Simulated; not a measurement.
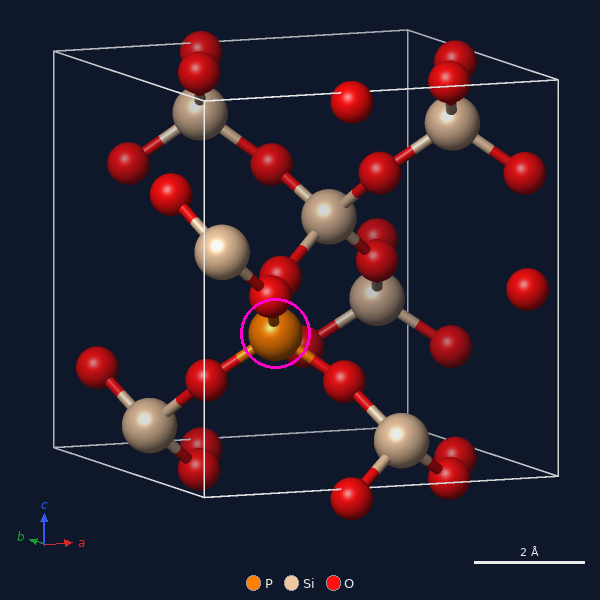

Figure: ball-and-stick view slightly off an axis. The supercell is drawn as a box. The host is SiO₂, in a cell of 24 sites, and the cell carries a charge of +1. A ring marks the defect's site.

> Name the defect and give its surroundings.

Phosphorus on a silicon site (a substitutional impurity). It is bonded to four O in a tetrahedral arrangement at about 1.5 Å.

The atoms were relaxed in the host's cell with DFT PBEsol, scalar-relativistic, plane waves, PAW.

Timing: the PBEsol relaxation behind this (24 atoms in its input) took 5.2 s of wall time on 8 threads of Arm Neoverse V2, with a peak memory of 0.51 GiB. The machine was shared with other jobs. The program was a development build.
